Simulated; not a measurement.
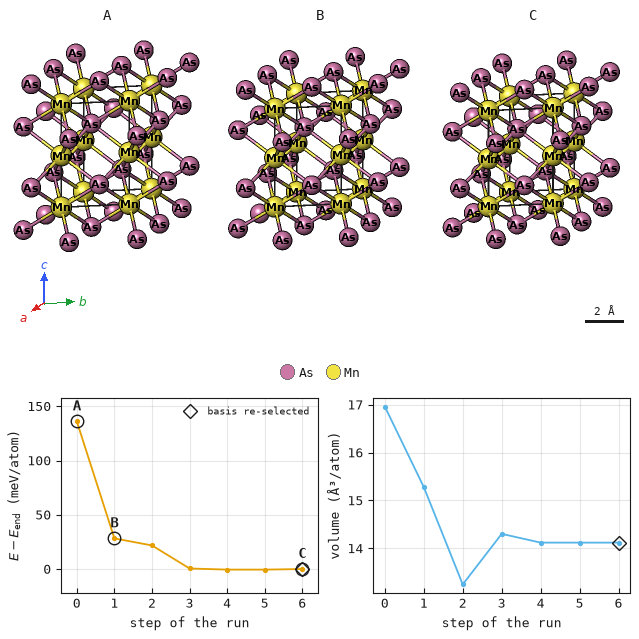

Frames of a relaxation of crystalline MnAs (set up in P6_3/mmc), marked on the history of the run. Style: ball-and-stick. Shown: the cell of the calculation, slightly off an axis.

The run lets cell and atoms move.

The calculation used an electronic-structure code, Kohn-Sham DFT of a periodic cell, PBEsol with D3(BJ), built-in PAW.

Input
```yaml
crystal:
  lattice:
    - [3.71, 0.0, 0.0]
    - [-1.855, 3.212954248, 0.0]
    - [0.0, 0.0, 5.691]
  atoms:
    - { symbol: As, position: [0.6666666667, 0.3333333333, 0.75] }
    - { symbol: As, position: [0.3333333333, 0.6666666667, 0.25] }
    - { symbol: Mn, position: [0.0, 0.0, 0.5], spin: 4.0 }
    - { symbol: Mn, position: [0.0, 0.0, 0.0], spin: 4.0 }
hamiltonian:
  xc: pbesol
  pseudopotentials: { kind: paw }
  dispersion: d3bj
magnetization:
  spin_polarized: true
kpoints:
  mp_grid: { grid: [8, 8, 5] }
scf:
  occupations: { method: fermi_dirac, width: 0.05 }
output:
  forces: true
  stress: true
relax:
  f_tol: 0.01
  max_steps: 40
  cell: { stress_tol: 0.05 }
```

Command:
```bash
dft run input.yaml --threads 2 --pin off --max-ram 5632MiB --backend cpu --events-out ev --progress --plain --runs-dir out
```

> What happens along the run?

After 5 accepted moves (6 points after the start) the energy has fallen by 136 meV per atom. All forces vanish by symmetry, so only the cell relaxes. The pressure goes from −11.91 to −0.02 GPa. The SCF was repeated once at an unchanged geometry on a basis and grid sized afresh for the cell, which shifted the energy by 0.5 meV per atom at most. No atom moves by more than 0.005 Å relative to the cell. The volume changes by −16.7 %, with a = b 3.710 → 3.517 Å (−5.2 %), c 5.691 → 5.273 Å (−7.3 %). Among the contacts that change: Mn–Mn 2.845 → 2.637 Å, As–Mn 2.571 → 2.421 Å. The space group stays P6_3/mmc (No. 194). The run took 38 s on 2 threads of Intel(R) Xeon(R) Platinum 8175M CPU @ 2.50GHz (Skylake/Cascade Lake), on a shared host, peak memory 0.49 GiB. Energy changes below include the shifts from bases selected anew. From step 0 to 1: volume −9.9 %, energy −108 meV per atom. From step 1 to 6: volume −7.6 %, energy −28.2 meV per atom.

Limits of the set-up: only the magnetic order of this start and cell was tried (total moment 4.4 μB per cell).
